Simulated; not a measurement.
# PdCl2: band-structure calculation

The run: band-structure calculation of PdCl2 (6 atoms in the cell). Method and program: DFT, PBE with spin-orbit coupling, plane waves, PAW.

The structure derives from a Materials Project entry. The geometry comes from this level: r2scan-rvv10.

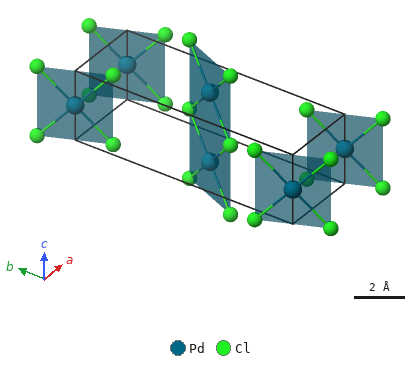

The structure (polyhedral view of the cell of the calculation, set on other vectors, seen at an oblique angle; polyhedra are completed across the faces of the cell). An atom can appear more than once, as a periodic image.

Summary

```json
{"quantity": "outcome", "value": "converged"}
{"quantity": "space group (tolerance 0.01 Å)", "value": "Pnnm (58)"}
{"quantity": "electrons treated", "value": "64"}
{"quantity": "free energy", "value": "−18270.4807 eV"}
{"quantity": "Fermi energy", "value": "6.322 eV"}
{"quantity": "gap on the k-point mesh", "value": "0.72 eV"}
{"quantity": "net moment of the cell", "value": "0.00 μB"}
{"quantity": "integrated absolute moment", "value": "0.00 μB"}
{"quantity": "pressure", "value": "2.72 GPa"}
{"quantity": "largest force (length of the vector)", "value": "0.036 eV/Å"}
{"quantity": "hardware", "value": "4 threads of AMD EPYC (Zen 3), 192 GiB of memory available, shared host"}
{"quantity": "wall time", "value": "39 s (CPU time 2.5 min)"}
{"quantity": "peak memory", "value": "1.3 GiB"}
```

Remarks

Warnings of the run: near-symmetries of the structure were not used.

Input
```yaml
crystal:
  lattice:
    - [3.6796910699, 0.0, 0.0973882664]
    - [0.0, 3.3744507791, 0.0]
    - [-0.2869309619, 0.0, 10.8387745692]
  atoms:
    - { symbol: Pd, position: [0.0, 0.5, 0.0] }
    - { symbol: Pd, position: [0.5, 0.0, 0.5] }
    - { symbol: Cl, position: [0.3312446015, 0.5, 0.3654463507] }
    - { symbol: Cl, position: [0.6687553985, 0.5, 0.6345536493] }
    - { symbol: Cl, position: [0.1687628083, 0.0, 0.8654478238] }
    - { symbol: Cl, position: [0.8312371917, 0.0, 0.1345521762] }
kpoints:
  mp_grid: { grid: [8, 8, 2] }
  band_path:
    path:
      - [0.0, 0.0, 0.0]
      - [-0.5, 0.0, 9.1454e-06]
      - [-0.5, 0.0, -0.4999908546]
      - [0.0, 0.0, -0.5]
      - [0.0, -0.5, 0.0]
      - [-0.5, -0.5, 9.1454e-06]
      - [-0.5, -0.5, -0.4999908546]
      - [0.0, -0.5, -0.5]
      - [0.0, 0.260417, 0.0]
      - [0.0, -0.2, 0.0]
    npoints: 1
hamiltonian:
  xc: pbe
scf:
  occupations: { method: fermi_dirac, width: 0.02 }
  n_extra_bands: 10
magnetization:
  noncollinear: true
  spin_orbit: true
output:
  forces: true
  stress: true
  eigenvalues: true
  write_density: true
  write_potential: true
  elf: true
  volumetric_format: npy
```

Command:
```bash
dft run input.yaml --threads 4 --pin off --max-ram 5529MiB --backend cpu --events-out ev --progress --plain --runs-dir out
```

What the program printed
```
Warning: 4 symmetry operations that the atoms keep within the bar at which the run's group was sought (crystal.symmetry.tolerance 1.0e-5, or twice it) were not taken beside the 4 unitary ones that the detection took (of a slab, those that keep its plane). If the more symmetric cell is meant, write the vectors of crystal.lattice to more decimals, or, with the positions in fractional coordinates, give it by lengths and angles (which lays the cell in the standard orientation, to which the deck's other Cartesian keys then refer), with the lengths that are meant to be equal typed equal, the angles likewise, and each angle that the symmetry fixes typed at its exact value (of a frozen-density pass: in the run whose state it reads). The detection then takes those 4 too, where the atoms keep them as a group. The lattice (crystal.lattice as typed, or as saved on a frozen-density pass laid at its state's geometry) misses each of them by more than the tolerance, the farthest off changing a squared length by the fraction 1.2e-5. The run does not impose them: its cell is that one, or, where this deck is also told that its lattice was moved onto its group, that cell laid onto the operations that were taken. If the cell is strained on purpose, what lies past the tolerance is rightly left out.
scf.n_extra_bands = 10 over 64 filled bands (N_el = 64.0): the run solves 74 bands
Engine: dft, x86_64-unknown-linux-gnu
Pseudopotentials: kind: paw_fr
Pseudopotential: Pd, paw_fr, valence charge 18, recommended cutoff 420 eV (normal), Pd.paw#standard-fr
Pseudopotential: Cl, paw_fr, valence charge 7, recommended cutoff 420 eV (normal), Cl.paw#standard-fr
Functional definition: PBE
  parameter kappa = 0.804
  parameter beta = 0.06672455060314922
  exchange = pbe_x(kappa = kappa, mu = beta*pi^2/3)
  correlation = pbe_c(beta = beta)
non-collinear run that drives no moment, with spin-orbit: no starting moment large enough to seed its density (crystal.atoms[].spin), no starting occupations that ask for one, no magnetisation constraint and no magnetic field, so the semilocal B_xc is pinned to zero
Crystal: 6 atoms, lattice volume = 134.679 Å³
Basis set: ecut = 420 eV, 2639 PW (Γ), exchange–correlation on 50×48×150 points (8 copies of the dense FFT grid, shifted against one another)
Bands: 74, of which v1, the nominal top of the filled ones, is band 64 counted from 1 (63 counted from 0)
Symmetry: 4 space group operations + 4 with time reversal
Magnetic group: BNS 10.43 (UNI 50), of the structure as read, at distance tolerance 5.1e-5 Å
k-points: 50 of 128
Projection manifold: j_resolved (fully-relativistic pseudo-atomic orbitals)
Non-local potential: Pd, projectors of the file, l = 0: 2, l = 1: 4, l = 2: 4, l = 3: 2
Non-local potential: Cl, projectors of the file, l = 0: 2, l = 1: 4, l = 2: 4
PAW form: soft (Blöchl's): semilocal exchange-correlation on the pseudo side does not see the compensation charge
PAW one-centre angular grid: Pd, 590 points (default); XC on 64 Gauss nodes
PAW one-centre angular grid: Cl, 110 points (default); XC on 64 Gauss nodes
Initial density: superposition of atomic densities (chi_scale 0.1, normalization cell, long waves kept (reshape's long-wave potential 0.10 eV rms))
Initial wavefunctions: pseudopotential atomic-orbital guess
Functional: x = pbe(κ = 0.804, μ = 0.2195149727645171), c = pbe(β = 0.06672455060314922)
SCF iter   1: F=—  HF=-18271.224281 eV  |F-HF|=—  |Δ(HF+E_count)|=         —  Δρ=6.68e-2  dr2=2.26e0  dr2_m=0.00e0 (ungated)  ethr=3.10e-3  |M|=0.00e0 ∫|m|=0.00e0 μB  |m|>n=0.0e0 m-floor=0.0e0 τ_xc=0.0e0  β_m=0.30  ⟨swp⟩=9.3  Hψ=9266  notcnv=0
preconditioner: auto → Resta (q_TF=auto, 2.410 Å⁻¹)  ε∞=7.0  [insulator: Δε(μ)=1.212 eV  Ē_g=9.056 eV  σ=0.020 eV  W_gap=1.00  n_scr=28 (ndim 8)  ℏωp=22.2 eV  f_vac=0.033  D(μ)=0.00/eV (n_scr^D=0)  ε∞_Penn≈7.0]
spin=Noncollinear: Resta preconditioning applied to the charge; magnetization (m_x, m_y, m_z) channels mix plain (no charge-response kernel on spin).
SCF iter   2: F=—  HF=-18270.879630 eV  |F-HF|=—  |Δ(HF+E_count)|=   3.45e-1  Δρ=4.67e-2  dr2=1.24e0  dr2_m=0.00e0 (ungated)  ethr=3.10e-3  |M|=0.00e0 ∫|m|=0.00e0 μB  |m|>n=0.0e0 m-floor=0.0e0 τ_xc=0.0e0  β_m=0.65  ⟨swp⟩=1.0  Hψ=2150  notcnv=0  defer=70
SCF iter   3: F=—  HF=-18270.484746 eV  |F-HF|=—  |Δ(HF+E_count)|=   3.95e-1  Δρ=4.66e-3  dr2=3.75e-2  dr2_m=0.00e0 (ungated)  ethr=1.93e-3  |M|=0.00e0 ∫|m|=0.00e0 μB  |m|>n=0.0e0 m-floor=0.0e0 τ_xc=0.0e0  β_m=0.69  ⟨swp⟩=2.1  Hψ=2782  notcnv=0  defer=180
SCF iter   4: F=—  HF=-18270.481059 eV  |F-HF|=—  |Δ(HF+E_count)|=   3.69e-3  Δρ=2.71e-3  dr2=1.65e-2  dr2_m=0.00e0 (ungated)  ethr=5.86e-5  |M|=0.00e0 ∫|m|=0.00e0 μB  |m|>n=0.0e0 m-floor=0.0e0 τ_xc=0.0e0  β_m=0.72  ⟨swp⟩=3.0  Hψ=3671  notcnv=0  defer=288
SCF iter   5: F=—  HF=-18270.480609 eV  |F-HF|=—  |Δ(HF+E_count)|=   4.50e-4  Δρ=8.63e-4  dr2=2.98e-3  dr2_m=0.00e0 (ungated)  ethr=2.58e-5  |M|=0.00e0 ∫|m|=0.00e0 μB  |m|>n=0.0e0 m-floor=0.0e0 τ_xc=0.0e0  β_m=0.79  ⟨swp⟩=2.2  Hψ=2335  notcnv=0  defer=288
SCF iter   6: F=—  HF=-18270.480766 eV  |F-HF|=—  |Δ(HF+E_count)|=   1.57e-4  Δρ=3.01e-4  dr2=2.95e-4  dr2_m=0.00e0 (ungated)  ethr=4.65e-6  |M|=0.00e0 ∫|m|=0.00e0 μB  |m|>n=0.0e0 m-floor=0.0e0 τ_xc=0.0e0  β_m=0.87  ⟨swp⟩=2.2  Hψ=2615  notcnv=0  defer=288
SCF iter   7: F=—  HF=-18270.480853 eV  |F-HF|=—  |Δ(HF+E_count)|=   8.69e-5  Δρ=5.51e-5  dr2=4.39e-6  dr2_m=0.00e0 (ungated)  ethr=4.61e-7  |M|=0.00e0 ∫|m|=0.00e0 μB  |m|>n=0.0e0 m-floor=0.0e0 τ_xc=0.0e0  β_m=0.94  ⟨swp⟩=2.0  Hψ=2706  notcnv=0  defer=288
SCF iter   8: F=—  HF=-18270.480667 eV  |F-HF|=—  |Δ(HF+E_count)|=   1.86e-4  Δρ=1.40e-5  dr2=2.90e-7  dr2_m=0.00e0 (ungated)  ethr=6.86e-9  |M|=0.00e0 ∫|m|=0.00e0 μB  |m|>n=0.0e0 m-floor=0.0e0 τ_xc=0.0e0  β_m=0.97  ⟨swp⟩=2.0  Hψ=2752  notcnv=0  defer=288
SCF iter   9: F=—  HF=-18270.480668 eV  |F-HF|=—  |Δ(HF+E_count)|=   2.81e-7  Δρ=1.24e-5  dr2=2.54e-7  dr2_m=0.00e0 (ungated)  ethr=1.56e-10  |M|=0.00e0 ∫|m|=0.00e0 μB  |m|>n=0.0e0 m-floor=0.0e0 τ_xc=0.0e0  β_m=0.77  ⟨swp⟩=15.7  Hψ=13722  notcnv=0
SCF iter  10: F=-18270.480668 eV  HF=-18270.480668 eV  |F-HF|=5.70e-9  |Δ(HF+E_count)|=   3.76e-8  Δρ=2.62e-6  dr2=9.66e-9  dr2_m=0.00e0 (ungated)  ethr=1.56e-10  |M|=0.00e0 ∫|m|=0.00e0 μB  |m|>n=0.0e0 m-floor=0.0e0 τ_xc=0.0e0  ⟨swp⟩=5.8  Hψ=11531  notcnv=0
SCF 1 converged in 10 iterations: F = -18270.480668 eV  dr2 = 9.66e-9
  greatest PAW one-centre occupation: 0.999 electrons in one spin orbital (limit 2), on the Pd atom at site 1 (counted from 0), in its partial waves of l = 0
```

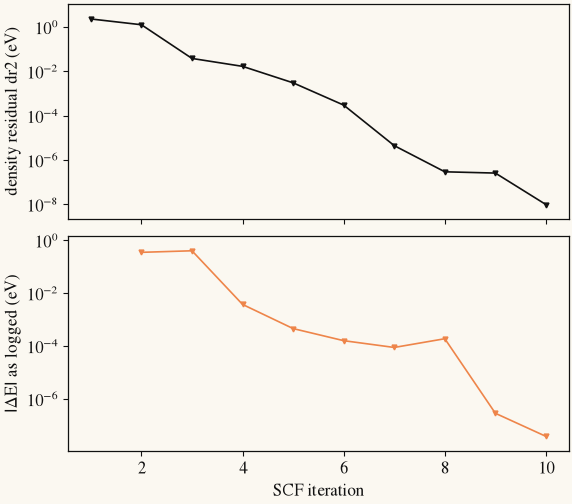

Convergence of the self-consistent field: density residual dr2 and size of the energy change against the SCF iteration. The residual falls at every step.

```
NSCF: frozen V_eff on 10 k-points
SCF converged after 10 iterations
Magnetization: |M| = 0.0000 μB,  M = (+0.0000, +0.0000, +0.0000) μB
Absolute magnetization: 0.0000 μB (∫|m|)
  site 0: m = (+0.0000, +0.0000, +0.0000) μB, |m| = 0.0000 μB  (R = 0.96 Å)
  site 1: m = (+0.0000, +0.0000, +0.0000) μB, |m| = 0.0000 μB  (R = 0.96 Å)
  site 2: m = (+0.0000, +0.0000, +0.0000) μB, |m| = 0.0000 μB  (R = 0.96 Å)
  site 3: m = (+0.0000, +0.0000, +0.0000) μB, |m| = 0.0000 μB  (R = 0.96 Å)
  site 4: m = (+0.0000, +0.0000, +0.0000) μB, |m| = 0.0000 μB  (R = 0.96 Å)
  site 5: m = (+0.0000, +0.0000, +0.0000) μB, |m| = 0.0000 μB  (R = 0.96 Å)
Free energy (F): -18270.480668 eV
Harris-Foulkes:  -18270.480668 eV  (|F-HF|=5.70e-9)
Internal energy: -18270.480668 eV  (E = F + TS)
E sigma→0 (E₀):  -18270.480668 eV
Fermi energy:    6.321652 eV
--- Per-component energies (eV) ---
  E_band       = -781.238874
  E_kinetic    = 1668.986712
  E_local      = -7686.302068  (includes V_loc(G=0)·N_el)
  E_nonlocal   = 548.248129
  E_hartree    = 3120.192110
  E_xc         = -762.525324
  E_vxc        = -906.902314  (∫ρ·V_xc dr)
  E_paw        = -10140.800595  (= ΣΔE_a)
  E_vpaw       = -645.658266  (= ΣTr[D̂ρ^β])
  E_aug_tail   = 0.000781  (compensation charges beyond the density's cutoff)
  E_ewald      = -5018.280413
  E_smearing   = -0.000000  (= −TS)
  E_closure    = -0.000000  (closes the sum)
  Σ components = -18270.480668   (vs F -18270.480668, Δ=0.00e0)
--- Forces (eV/Å), atoms counted from 1 ---
  atom   1  Pd     0.00000000     0.00000000    -0.00000000
  atom   2  Pd     0.00000000     0.00000000    -0.00000000
  atom   3  Cl     0.01896374     0.00000000    -0.03050581
  atom   4  Cl    -0.01896374    -0.00000000     0.03050581
  atom   5  Cl    -0.01734756    -0.00000000    -0.03146980
  atom   6  Cl     0.01734756     0.00000000     0.03146980
  max |Σ_I F_I| component: 6.94e-18 eV/Å
--- Stress (GPa, compression-positive) ---
        2.652481       0.000000       0.003995
        0.000000       3.008928       0.000000
        0.003995       0.000000       2.505507
  P = ⅓ Tr σ = 2.7223 GPa (27.223 kbar)
--- Band table (eV; the first three rows and the last of 50) ---
  k-point 0: bands = ["-77.8717", "-77.8717", "-77.8716", "-77.8716", "-46.7565", "-46.7565", "-46.7564", "-46.7564", "-42.5925", "-42.5925", "-42.5924", "-42.5924", "-41.8317", "-41.8317", "-41.8316", "-41.8316", "-9.8658", "-9.8658", "-9.5663", "-9.5663", "-9.2031", "-9.2031", "-8.8265", "-8.8265", "-0.0018", "-0.0018", "0.5965", "0.5965", "0.6658", "0.6658", "0.7623", "0.7623", "2.4528", "2.4528", "2.5752", "2.5752", "2.7398", "2.7398", "3.2928", "3.2928", "3.5777", "3.5777", "3.6215", "3.6215", "3.8897", "3.8897", "4.0231", "4.0231", "4.0750", "4.0750", "4.1443", "4.1443", "4.5456", "4.5456", "4.5796", "4.5796", "4.8801", "4.8801", "4.9990", "4.9990", "5.7357", "5.7357", "5.9561", "5.9561", "7.2445", "7.2445", "7.6358", "7.6358", "10.4991", "10.4991", "11.8611", "11.8611", "12.0806", "12.0806"]
  k-point 1: bands = ["-77.8717", "-77.8717", "-77.8716", "-77.8716", "-46.7565", "-46.7565", "-46.7564", "-46.7564", "-42.5925", "-42.5925", "-42.5924", "-42.5924", "-41.8317", "-41.8317", "-41.8316", "-41.8316", "-9.7532", "-9.7532", "-9.7532", "-9.7532", "-8.9781", "-8.9781", "-8.9781", "-8.9781", "0.3137", "0.3137", "0.3137", "0.3137", "0.6426", "0.6426", "0.6426", "0.6426", "2.4703", "2.4703", "2.4703", "2.4703", "3.3701", "3.3701", "3.3701", "3.3701", "3.4726", "3.4726", "3.4726", "3.4726", "3.8511", "3.8511", "3.8511", "3.8511", "4.0503", "4.0503", "4.0504", "4.0504", "4.5690", "4.5690", "4.5690", "4.5690", "4.9402", "4.9402", "4.9402", "4.9402", "5.8570", "5.8570", "5.8570", "5.8570", "7.4429", "7.4429", "7.4429", "7.4429", "11.1374", "11.1374", "11.1374", "11.1374", "12.2356", "12.2356"]
  k-point 2: bands = ["-77.8715", "-77.8715", "-77.8714", "-77.8714", "-46.7574", "-46.7574", "-46.7573", "-46.7573", "-42.5944", "-42.5944", "-42.5943", "-42.5943", "-41.8319", "-41.8319", "-41.8319", "-41.8319", "-9.7727", "-9.7727", "-9.4874", "-9.4874", "-9.1906", "-9.1906", "-8.8454", "-8.8454", "0.1891", "0.1891", "0.5522", "0.5522", "0.6418", "0.6418", "0.9059", "0.9059", "2.3900", "2.3900", "2.5617", "2.5617", "2.6922", "2.6922", "2.7120", "2.7120", "2.9996", "2.9996", "3.4699", "3.4699", "3.8030", "3.8030", "3.8482", "3.8482", "4.3311", "4.3311", "4.5354", "4.5354", "4.7157", "4.7157", "4.7941", "4.7941", "4.9988", "4.9988", "5.0708", "5.0708", "5.6260", "5.6260", "5.8204", "5.8204", "7.1299", "7.1299", "7.1727", "7.1727", "11.0192", "11.0192", "12.1541", "12.1541", "12.2112", "12.2112"]
  k-point 49: bands = ["-77.8704", "-77.8704", "-77.8703", "-77.8703", "-46.7636", "-46.7636", "-46.7635", "-46.7635", "-42.6053", "-42.6053", "-42.6052", "-42.6052", "-41.8371", "-41.8371", "-41.8370", "-41.8370", "-8.9657", "-8.9657", "-8.9656", "-8.9656", "-8.8695", "-8.8695", "-8.8695", "-8.8695", "0.2787", "0.2787", "0.2787", "0.2787", "1.3704", "1.3704", "1.3705", "1.3705", "1.6060", "1.6060", "1.6060", "1.6060", "1.9305", "1.9305", "1.9305", "1.9305", "2.0690", "2.0690", "2.0690", "2.0690", "3.5201", "3.5201", "3.5201", "3.5201", "4.2720", "4.2720", "4.2720", "4.2720", "4.3849", "4.3849", "4.3850", "4.3850", "5.6494", "5.6494", "5.6494", "5.6494", "5.8992", "5.8992", "5.8992", "5.8992", "7.3615", "7.3615", "7.3616", "7.3616", "10.6908", "10.6908", "10.6908", "10.6908", "12.2244", "12.2244"]
```

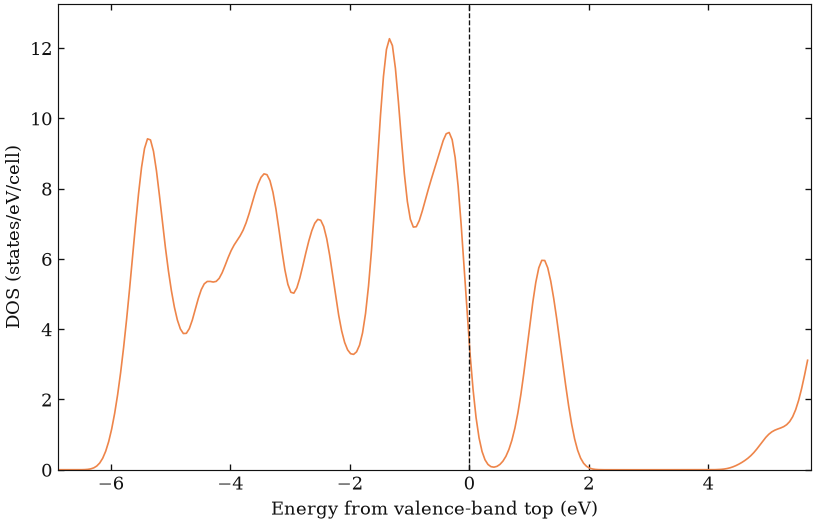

Density of states (the curve is built from the levels of the k mesh with Gaussians 0.4 eV wide, which also blur the band edges), with energies from the valence-band top. There is a gap of 0.72 eV on the k-point mesh. Small ripples come from the finite k-point mesh.

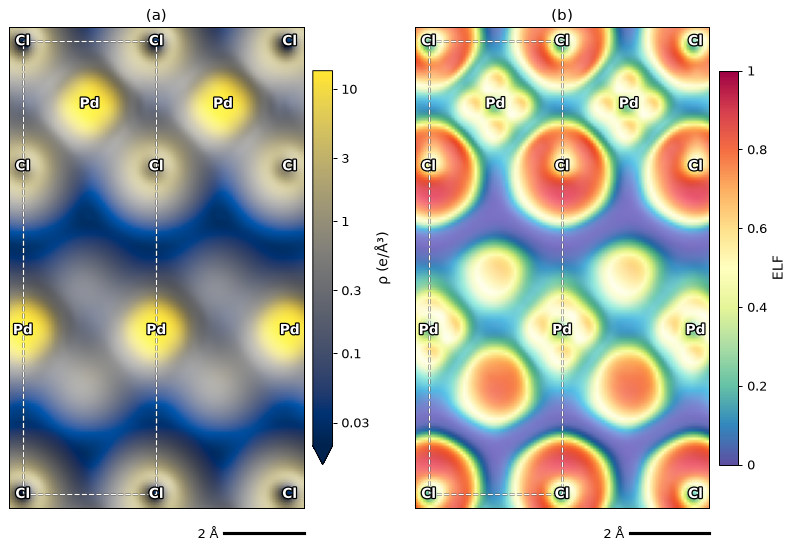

(a) valence charge density (pseudo); (b) ELF on the (110) plane of the conventional cell. Pd–Cl (2.32 Å): the density is about 0.61 e/Å³ at the midpoint; the ELF is about 0.35 at the midpoint. Away from the nuclei the density in this plane falls to 0.02 e/Å³ at its lowest. The strong features right at Pd lie inside the PAW spheres (semicore, d or f shells) and say nothing about bonding. The fields are those of the smooth PAW valence density.

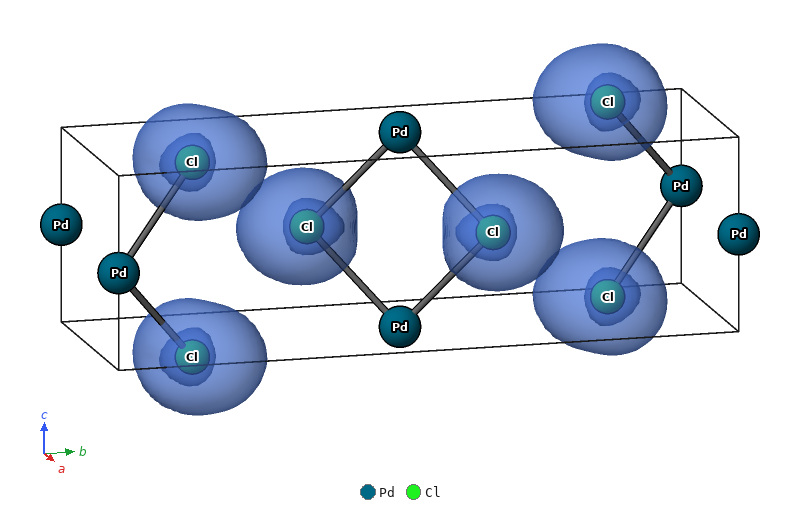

Isosurface of the ELF at 0.75 (blue), seen slightly off an axis. Only the valence region is drawn (cores and ρ < 0.01 e/Å³ removed). Sticks mark near contacts. The outline is the cell set on symmetry axes. Along the contacts the grid gives the following. Pd–Cl (2.32 Å): the ELF is about 0.35 at the midpoint.
